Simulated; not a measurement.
**NbN: geometry relaxation (part 3 of 3)**

Continued. System: NbN (slab, 24 atoms in the cell). Method: DFT PBE+D3(BJ), scalar-relativistic, plane waves, PAW, no spin polarisation; cutoff 420 eV, 3×3×1 k-mesh, Gaussian smearing of 0.1 eV. The structure derives from an entry of the Crystallography Open Database. The input holds or restrains some coordinates. It belongs to a series of runs on one base structure; here: clean slab, lower planes held.

Geometry of the input (Å; fractional positions):
```
6.2012  0.0000  0.0000
0.0000  6.2012  0.0000
0.0000  0.0000  20.3849
Nb 0.5000  0.5000  0.3924
Nb 0.5000  0.0000  0.3924
Nb 0.0000  0.5000  0.3924
Nb 0.0000  0.0000  0.3924
N  0.2500  0.2500  0.3924
N  0.2500  0.7500  0.3924
N  0.7500  0.2500  0.3924
N  0.7500  0.7500  0.3924
Nb 0.7500  0.7500  0.5000
Nb 0.7500  0.2500  0.5000
Nb 0.2500  0.7500  0.5000
Nb 0.2500  0.2500  0.5000
N  0.5000  0.5000  0.5000
N  0.5000  0.0000  0.5000
N  0.0000  0.5000  0.5000
N  0.0000  0.0000  0.5000
Nb 0.0000  0.0000  0.6076
Nb 0.0000  0.5000  0.6076
Nb 0.5000  0.0000  0.6076
Nb 0.5000  0.5000  0.6076
N  0.7500  0.7500  0.6076
N  0.7500  0.2500  0.6076
N  0.2500  0.7500  0.6076
N  0.2500  0.2500  0.6076
```

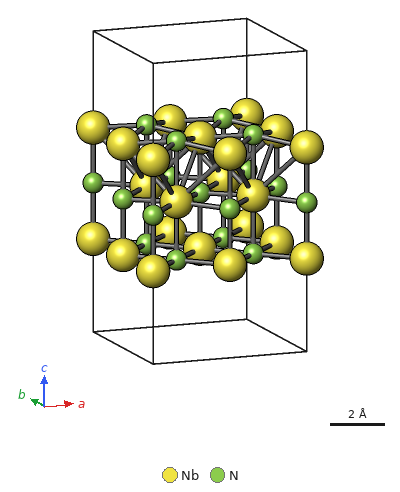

*The geometry at step 3 of the log (ball-and-stick view of the cell of the calculation, with the vacuum cut short, seen slightly off an axis).*

### The program's output, continued
```
  k-point 0: bands = ["-52.0016", "-51.9497", "-51.9497", "-51.9057", "-51.8485", "-51.7746", "-51.7746", "-51.7307", "-51.6745", "-51.6615", "-51.6615", "-51.6147", "-28.5780", "-28.5780", "-28.4977", "-28.4977", "-28.3992", "-28.3992", "-28.3247", "-28.3063", "-28.3063", "-28.2168", "-28.2168", "-28.1229", "-28.0854", "-28.0759", "-28.0759", "-27.9352", "-27.9182", "-27.9182", "-27.8957", "-27.8957", "-27.7732", "-27.7732", "-27.7723", "-27.7723", "-27.7503", "-27.7503", "-27.7064", "-27.6185", "-27.6185", "-27.6060", "-27.6060", "-27.5814", "-27.5812", "-27.5812", "-27.5559", "-27.5559", "-12.8828", "-12.5132", "-11.8409", "-11.5363", "-11.4327", "-11.3343", "-11.3343", "-11.0641", "-10.3417", "-10.3417", "-9.9358", "-9.9358", "-4.3258", "-4.3258", "-3.7218", "-3.7218", "-2.9514", "-2.9514", "-2.7642", "-2.7642", "-2.2564", "-2.2128", "-2.2128", "-1.9116", "-1.9116", "-1.6255", "-1.6255", "-1.5741", "-1.4435", "-1.4435", "-1.4045", "-1.4045", "-0.9436", "-0.7497", "-0.7497", "-0.5754", "-0.5754", "-0.2776", "-0.1059", "-0.0365", "-0.0365", "0.0720", "0.0720", "0.0871", "0.9719", "1.0435", "1.0435", "1.1261", "1.1261", "1.2605", "1.5414", "1.5414", "2.1624", "3.3629", "3.3629", "3.7176", "3.8465", "3.8465", "4.5474", "4.5490", "4.5490", "4.9529", "4.9529", "5.1274", "5.1274", "5.3237", "5.3359", "5.3359", "5.4755", "5.4836", "5.4836", "5.5535", "5.5535", "5.7524", "5.7524", "5.8330", "5.9445", "5.9445", "6.0160", "6.2574", "6.2574", "6.4113", "6.4113", "6.4212"]
  k-point 1: bands = ["-51.9886", "-51.9627", "-51.9387", "-51.9167", "-51.8315", "-51.7948", "-51.7637", "-51.7418", "-51.6700", "-51.6632", "-51.6498", "-51.6264", "-28.5166", "-28.4599", "-28.4448", "-28.4027", "-28.3764", "-28.3681", "-28.3006", "-28.2887", "-28.2629", "-28.2195", "-28.1804", "-28.1364", "-28.0985", "-28.0665", "-28.0659", "-27.9985", "-27.9648", "-27.9266", "-27.9077", "-27.8986", "-27.8649", "-27.8054", "-27.8031", "-27.8000", "-27.7551", "-27.7478", "-27.7370", "-27.6882", "-27.6852", "-27.6722", "-27.6568", "-27.5978", "-27.5663", "-27.5551", "-27.5508", "-27.5361", "-12.5326", "-12.2451", "-11.7693", "-11.6592", "-11.5049", "-11.2650", "-11.0998", "-10.8069", "-10.7653", "-10.6713", "-10.3628", "-10.2462", "-3.7266", "-3.5885", "-3.2418", "-3.0849", "-2.4839", "-2.4243", "-2.3984", "-2.3137", "-2.2728", "-2.2136", "-2.1592", "-1.9142", "-1.9036", "-1.8710", "-1.7420", "-1.5192", "-1.3969", "-1.2716", "-1.1728", "-0.9969", "-0.9848", "-0.9764", "-0.9515", "-0.9352", "-0.8489", "-0.6804", "-0.6456", "-0.6060", "-0.5262", "-0.4110", "-0.3800", "-0.2297", "-0.0185", "-0.0131", "0.3237", "0.4191", "1.3454", "1.7420", "2.2316", "2.5703", "2.8557", "3.2524", "3.4647", "3.4810", "3.6661", "3.6979", "3.8979", "4.0614", "4.1118", "4.1402", "4.4094", "4.4757", "4.6066", "4.8272", "5.2824", "5.4065", "5.4946", "5.5683", "5.5820", "5.5975", "5.6449", "5.9100", "6.1423", "6.2151", "6.2550", "6.3089", "6.4872", "6.5075", "6.6369", "6.6378", "6.6892", "6.7104"]
  k-point 2: bands = ["-51.9762", "-51.9512", "-51.9512", "-51.9283", "-51.8155", "-51.7817", "-51.7817", "-51.7552", "-51.6641", "-51.6539", "-51.6539", "-51.6355", "-28.4067", "-28.4067", "-28.3435", "-28.3280", "-28.3280", "-28.2786", "-28.2748", "-28.2367", "-28.2261", "-28.1769", "-28.1769", "-28.1108", "-28.1095", "-28.0878", "-28.0878", "-28.0227", "-28.0095", "-27.9977", "-27.9456", "-27.9456", "-27.8892", "-27.8878", "-27.8543", "-27.8543", "-27.8290", "-27.7830", "-27.7297", "-27.7297", "-27.6807", "-27.6807", "-27.6784", "-27.6479", "-27.6027", "-27.5500", "-27.5500", "-27.5163", "-12.3042", "-12.1084", "-11.8669", "-11.8669", "-11.2890", "-11.1246", "-10.8798", "-10.8717", "-10.8717", "-10.6781", "-10.4526", "-10.4526", "-3.4688", "-3.4688", "-3.0016", "-2.9741", "-2.9741", "-2.5337", "-2.5224", "-2.4327", "-2.1956", "-2.1956", "-1.9230", "-1.9230", "-1.7537", "-1.7537", "-1.6989", "-1.5412", "-1.4496", "-1.4058", "-1.3957", "-1.1224", "-1.1224", "-0.9639", "-0.9162", "-0.9162", "-0.9094", "-0.6568", "-0.6271", "-0.6271", "-0.6028", "-0.3504", "-0.2150", "-0.2150", "-0.1424", "-0.0412", "0.0610", "0.1128", "1.2794", "2.2521", "2.2521", "2.2792", "3.0596", "3.2061", "3.7172", "4.1048", "4.1640", "4.3256", "4.3987", "4.3987", "4.5750", "4.6245", "4.6245", "4.7538", "4.7538", "4.7808", "5.0399", "5.0399", "5.1307", "5.3558", "5.3558", "5.5553", "5.7255", "5.7255", "5.8207", "5.9074", "5.9074", "6.0266", "6.0314", "6.0881", "6.0881", "6.3359", "6.4166", "6.5527"]
--- Relaxed structure (5 steps of the walk, 5 accepted, 0 SCFs on fresh bases) ---
  F+E_penalty+E_count = -59260.17179114 eV   max|allowed force component| = 7.432e-3 eV/Å
  atoms:
    - { symbol: Nb, position: [0.5, 0.5, 0.3924476939] }
    - { symbol: Nb, position: [0.5, 0.0, 0.3924476939] }
    - { symbol: Nb, position: [0.0, 0.5, 0.3924476939] }
    - { symbol: Nb, position: [0.0, 0.0, 0.3924476939] }
    - { symbol: N, position: [0.25, 0.25, 0.3924476939] }
    - { symbol: N, position: [0.25, 0.75, 0.3924476939] }
    - { symbol: N, position: [0.75, 0.25, 0.3924476939] }
    - { symbol: N, position: [0.75, 0.75, 0.3924476939] }
    - { symbol: Nb, position: [0.75, 0.75, 0.5017927211229105] }
    - { symbol: Nb, position: [0.75, 0.25, 0.5017927211229105] }
    - { symbol: Nb, position: [0.25, 0.75, 0.5017927211229105] }
    - { symbol: Nb, position: [0.25, 0.25, 0.5017927211229105] }
    - { symbol: N, position: [0.5, 0.5, 0.49816173195468794] }
    - { symbol: N, position: [0.5, -2.2807907544240952e-35, 0.49816173195468794] }
    - { symbol: N, position: [9.996657349177948e-35, 0.5, 0.49816173195468794] }
    - { symbol: N, position: [1.015437160347323e-34, -1.1403953772120476e-35, 0.49816173195468794] }
    - { symbol: Nb, position: [2.334170963570191e-34, -1.1258371383540214e-34, 0.6024214124991376] }
    - { symbol: Nb, position: [1.3636217063684483e-34, 0.5, 0.6024214124991376] }
    - { symbol: Nb, position: [0.5, 3.736614640226709e-35, 0.6024214124991376] }
    - { symbol: Nb, position: [0.5, 0.5, 0.6024214124991376] }
    - { symbol: N, position: [0.75, 0.75, 0.6167760813314996] }
    - { symbol: N, position: [0.75, 0.25, 0.6167760813314996] }
    - { symbol: N, position: [0.25, 0.75, 0.6167760813314996] }
    - { symbol: N, position: [0.25, 0.25, 0.6167760813314996] }
```

### Trajectory as extended XYZ (Å, eV, eV/Å), 5 frames, from step=1 to step=5
```
24
Lattice="6.2012 0.0000 0.0000 0.0000 6.2012 0.0000 0.0000 0.0000 20.3849" Properties=species:S:1:pos:R:3:forces:R:3 step=1 energy=-59259.02394
Nb    3.1006    3.1006    8.0000    0.0000   0.0000   1.8265
Nb    3.1006    0.0000    8.0000    0.0000   0.0000   1.8265
Nb    0.0000    3.1006    8.0000    0.0000   0.0000   1.8265
Nb    0.0000    0.0000    8.0000    0.0000   0.0000   1.8265
N     1.5503    1.5503    8.0000    0.0000   0.0000  -1.7245
N     1.5503    4.6509    8.0000    0.0000   0.0000  -1.7245
N     4.6509    1.5503    8.0000    0.0000   0.0000  -1.7245
N     4.6509    4.6509    8.0000    0.0000   0.0000  -1.7245
Nb    4.6509    4.6509   10.1924    0.0000   0.0000   0.0000
Nb    4.6509    1.5503   10.1924    0.0000   0.0000   0.0000
Nb    1.5503    4.6509   10.1924    0.0000   0.0000   0.0000
Nb    1.5503    1.5503   10.1924    0.0000   0.0000   0.0000
N     3.1006    3.1006   10.1924    0.0000   0.0000   0.0000
N     3.1006    0.0000   10.1924    0.0000   0.0000   0.0000
N     0.0000    3.1006   10.1924    0.0000   0.0000   0.0000
N     0.0000    0.0000   10.1924    0.0000   0.0000   0.0000
Nb    0.0000    0.0000   12.3849    0.0000   0.0000  -1.8265
Nb    0.0000    3.1006   12.3849    0.0000   0.0000  -1.8265
Nb    3.1006    0.0000   12.3849    0.0000   0.0000  -1.8265
Nb    3.1006    3.1006   12.3849    0.0000   0.0000  -1.8265
N     4.6509    4.6509   12.3849    0.0000   0.0000   1.7245
N     4.6509    1.5503   12.3849    0.0000   0.0000   1.7245
N     1.5503    4.6509   12.3849    0.0000   0.0000   1.7245
N     1.5503    1.5503   12.3849    0.0000   0.0000   1.7245
24
Lattice="6.2012 0.0000 0.0000 0.0000 6.2012 0.0000 0.0000 0.0000 20.3849" Properties=species:S:1:pos:R:3:forces:R:3 step=2 energy=-59260.10827
Nb    3.1006    3.1006    8.0000    0.0000   0.0000   1.0765
Nb    3.1006    0.0000    8.0000    0.0000   0.0000   1.0765
Nb    0.0000    3.1006    8.0000    0.0000   0.0000   1.0765
Nb    0.0000    0.0000    8.0000    0.0000   0.0000   1.0765
N     1.5503    1.5503    8.0000    0.0000   0.0000  -1.2613
N     1.5503    4.6509    8.0000    0.0000   0.0000  -1.2613
N     4.6509    1.5503    8.0000    0.0000   0.0000  -1.2613
N     4.6509    4.6509    8.0000    0.0000   0.0000  -1.2613
Nb    4.6509    4.6509   10.2280    0.0000   0.0000  -0.2550
Nb    4.6509    1.5503   10.2280    0.0000   0.0000  -0.2550
Nb    1.5503    4.6509   10.2280    0.0000   0.0000  -0.2550
Nb    1.5503    1.5503   10.2280    0.0000   0.0000  -0.2550
N     3.1006    3.1006   10.1446    0.0000   0.0000  -0.1470
N     3.1006    0.0000   10.1446    0.0000   0.0000  -0.1470
N     0.0000    3.1006   10.1446    0.0000   0.0000  -0.1470
N     0.0000    0.0000   10.1446    0.0000   0.0000  -0.1470
Nb    0.0000    0.0000   12.2503    0.0000   0.0000   0.1557
Nb    0.0000    3.1006   12.2503    0.0000   0.0000   0.1557
Nb    3.1006    0.0000   12.2503    0.0000   0.0000   0.1557
Nb    3.1006    3.1006   12.2503    0.0000   0.0000   0.1557
N     4.6509    4.6509   12.5033    0.0000   0.0000   0.4323
N     4.6509    1.5503   12.5033    0.0000   0.0000   0.4323
N     1.5503    4.6509   12.5033    0.0000   0.0000   0.4323
N     1.5503    1.5503   12.5033    0.0000   0.0000   0.4323
24
Lattice="6.2012 0.0000 0.0000 0.0000 6.2012 0.0000 0.0000 0.0000 20.3849" Properties=species:S:1:pos:R:3:forces:R:3 step=3 energy=-59260.16887
Nb    3.1006    3.1006    8.0000    0.0000   0.0000   1.1443
Nb    3.1006    0.0000    8.0000    0.0000   0.0000   1.1443
Nb    0.0000    3.1006    8.0000    0.0000   0.0000   1.1443
Nb    0.0000    0.0000    8.0000    0.0000   0.0000   1.1443
N     1.5503    1.5503    8.0000    0.0000   0.0000  -1.1168
N     1.5503    4.6509    8.0000    0.0000   0.0000  -1.1168
N     4.6509    1.5503    8.0000    0.0000   0.0000  -1.1168
N     4.6509    4.6509    8.0000    0.0000   0.0000  -1.1168
Nb    4.6509    4.6509   10.2389    0.0000   0.0000  -0.1194
Nb    4.6509    1.5503   10.2389    0.0000   0.0000  -0.1194
Nb    1.5503    4.6509   10.2389    0.0000   0.0000  -0.1194
Nb    1.5503    1.5503   10.2389    0.0000   0.0000  -0.1194
N     3.1006    3.1006   10.1534    0.0000   0.0000   0.0026
N     3.1006    0.0000   10.1534    0.0000   0.0000   0.0026
N     0.0000    3.1006   10.1534    0.0000   0.0000   0.0026
N     0.0000    0.0000   10.1534    0.0000   0.0000   0.0026
Nb    0.0000    0.0000   12.2775    0.0000   0.0000   0.0809
Nb    0.0000    3.1006   12.2775    0.0000   0.0000   0.0809
Nb    3.1006    0.0000   12.2775    0.0000   0.0000   0.0809
Nb    3.1006    3.1006   12.2775    0.0000   0.0000   0.0809
N     4.6509    4.6509   12.5710    0.0000   0.0000   0.0091
N     4.6509    1.5503   12.5710    0.0000   0.0000   0.0091
N     1.5503    4.6509   12.5710    0.0000   0.0000   0.0091
N     1.5503    1.5503   12.5710    0.0000   0.0000   0.0091
24
Lattice="6.2012 0.0000 0.0000 0.0000 6.2012 0.0000 0.0000 0.0000 20.3849" Properties=species:S:1:pos:R:3:forces:R:3 step=4 energy=-59260.17132
Nb    3.1006    3.1006    8.0000    0.0000   0.0000   1.1754
Nb    3.1006    0.0000    8.0000    0.0000   0.0000   1.1754
Nb    0.0000    3.1006    8.0000    0.0000   0.0000   1.1754
Nb    0.0000    0.0000    8.0000    0.0000   0.0000   1.1754
N     1.5503    1.5503    8.0000    0.0000   0.0000  -1.1538
N     1.5503    4.6509    8.0000    0.0000   0.0000  -1.1538
N     4.6509    1.5503    8.0000    0.0000   0.0000  -1.1538
N     4.6509    4.6509    8.0000    0.0000   0.0000  -1.1538
Nb    4.6509    4.6509   10.2322    0.0000   0.0000  -0.0182
Nb    4.6509    1.5503   10.2322    0.0000   0.0000  -0.0182
Nb    1.5503    4.6509   10.2322    0.0000   0.0000  -0.0182
Nb    1.5503    1.5503   10.2322    0.0000   0.0000  -0.0182
N     3.1006    3.1006   10.1552    0.0000   0.0000   0.0245
N     3.1006    0.0000   10.1552    0.0000   0.0000   0.0245
N     0.0000    3.1006   10.1552    0.0000   0.0000   0.0245
N     0.0000    0.0000   10.1552    0.0000   0.0000   0.0245
Nb    0.0000    0.0000   12.2839    0.0000   0.0000  -0.0479
Nb    0.0000    3.1006   12.2839    0.0000   0.0000  -0.0479
Nb    3.1006    0.0000   12.2839    0.0000   0.0000  -0.0479
Nb    3.1006    3.1006   12.2839    0.0000   0.0000  -0.0479
N     4.6509    4.6509   12.5728    0.0000   0.0000   0.0200
N     4.6509    1.5503   12.5728    0.0000   0.0000   0.0200
N     1.5503    4.6509   12.5728    0.0000   0.0000   0.0200
N     1.5503    1.5503   12.5728    0.0000   0.0000   0.0200
24
Lattice="6.2012 0.0000 0.0000 0.0000 6.2012 0.0000 0.0000 0.0000 20.3849" Properties=species:S:1:pos:R:3:forces:R:3 step=5 energy=-59260.17179
Nb    3.1006    3.1006    8.0000    0.0000   0.0000   1.1638
Nb    3.1006    0.0000    8.0000    0.0000   0.0000   1.1638
Nb    0.0000    3.1006    8.0000    0.0000   0.0000   1.1638
Nb    0.0000    0.0000    8.0000    0.0000   0.0000   1.1638
N     1.5503    1.5503    8.0000    0.0000   0.0000  -1.1667
N     1.5503    4.6509    8.0000    0.0000   0.0000  -1.1667
N     4.6509    1.5503    8.0000    0.0000   0.0000  -1.1667
N     4.6509    4.6509    8.0000    0.0000   0.0000  -1.1667
Nb    4.6509    4.6509   10.2290    0.0000   0.0000  -0.0021
Nb    4.6509    1.5503   10.2290    0.0000   0.0000  -0.0021
Nb    1.5503    4.6509   10.2290    0.0000   0.0000  -0.0021
Nb    1.5503    1.5503   10.2290    0.0000   0.0000  -0.0021
N     3.1006    3.1006   10.1550    0.0000   0.0000   0.0074
N     3.1006    0.0000   10.1550    0.0000   0.0000   0.0074
N     0.0000    3.1006   10.1550    0.0000   0.0000   0.0074
N     0.0000    0.0000   10.1550    0.0000   0.0000   0.0074
Nb    0.0000    0.0000   12.2803    0.0000   0.0000  -0.0009
Nb    0.0000    3.1006   12.2803    0.0000   0.0000  -0.0009
Nb    3.1006    0.0000   12.2803    0.0000   0.0000  -0.0009
Nb    3.1006    3.1006   12.2803    0.0000   0.0000  -0.0009
N     4.6509    4.6509   12.5729    0.0000   0.0000  -0.0017
N     4.6509    1.5503   12.5729    0.0000   0.0000  -0.0017
N     1.5503    4.6509   12.5729    0.0000   0.0000  -0.0017
N     1.5503    1.5503   12.5729    0.0000   0.0000  -0.0017
```

### Results in brief

- outcome: converged under the restraints of the input
- electrons treated: 216
- free energy: −59260.1718 eV
- work function, top face: 3.36 eV
- work function, bottom face: 3.59 eV
- Fermi energy: 4.357 eV
- gap on the k-point mesh: none (metallic)
- final volume: 783.89 Å³
- work function (upper face): 3.36 eV
- largest force (length of the vector) at the end, held atoms and coordinates included: 1.167 eV/Å
- hardware: 4 threads of AMD EPYC (Zen 5), 32 GiB of memory available, shared host
- wall time: 15 s (CPU time 57 s)
- peak memory: 1.6 GiB

### Notes

The program warns: the exchange-correlation potential is rough where the density is thin.
